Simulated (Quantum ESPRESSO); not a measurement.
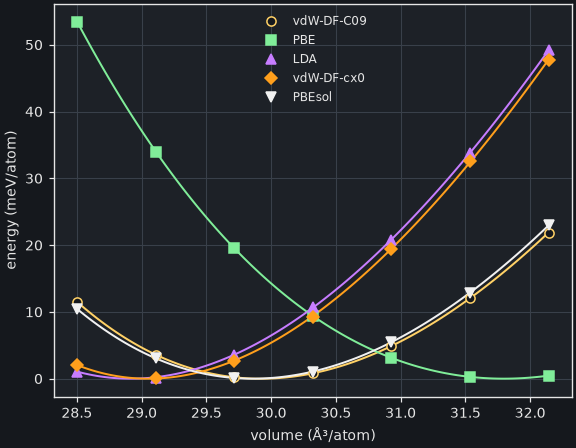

Figure. Energy against volume, with one curve for each functional, for Pb (space group Fm-3m).

Settings that differ: vdW-DF-C09: density cutoff 3050 eV, wave cutoff 762 eV, k mesh 9×9×9, potentials PseudoDojo-0.4.1-SR-PBE-standard; PBE: density cutoff 4900 eV, wave cutoff 612 eV, k mesh 9×9×9, potentials GBRV-1.5-PBE; LDA: density cutoff 4900 eV, wave cutoff 612 eV, k mesh 9×9×9, potentials GBRV-1.5-LDA; vdW-DF-cx0: density cutoff 3050 eV, wave cutoff 762 eV, k mesh 6×6×6, potentials SG15-PBE-1.2; PBEsol: density cutoff 4900 eV, wave cutoff 612 eV, k mesh 9×9×9, potentials GBRV-1.5-PBEsol.

The fitted equilibrium volumes, smallest first, are LDA 28.916, vdW-DF-cx0 29.050, PBEsol 29.859, vdW-DF-C09 29.920, PBE 31.797 Å³/atom. The fitted bulk moduli, smallest first, are PBE 39.8, PBEsol 49.2, vdW-DF-C09 49.5, LDA 55.3, vdW-DF-cx0 60.2 GPa.

Computed with Quantum ESPRESSO 7.5: plane-wave DFT, no spin polarisation; energies at scaled volumes of the given cell, shape and fractions fixed, counted from the fit's minimum, third-order Birch-Murnaghan fit. All runs: no spin polarisation.

| setting | value |
| --- | --- |
| occupations | Fermi–Dirac |
| smearing width | 0.05 eV |

Caveats: coarse k mesh (vdW-DF-cx0); coarse mesh for exact exchange (vdW-DF-cx0); the fit and the printed pressures may not fully agree, or the minimum may lie near the end of the range (vdW-DF-cx0); potentials made for another functional (vdW-DF-C09, vdW-DF-cx0); spin-orbit coupling left out, heavy elements.

Run times: 40 timed runs behind this needed 7.9 s to 9.9 min of wall time each (median 9.9 s), on 1 to 2 threads or MPI ranks of Arm Neoverse V1 or Arm Neoverse V2. Among them: LDA single point (7 runs), 7.9 to 9.5 s each on one thread; LDA equation of state, 62 s on one thread; vdW-DF-C09 single point (7 runs), 65 to 71 s each on one thread; vdW-DF-cx0 equation of state, 9.9 min on 2 MPI ranks. Each time covers all that its run computed. The hosts were shared, so the times are rough.
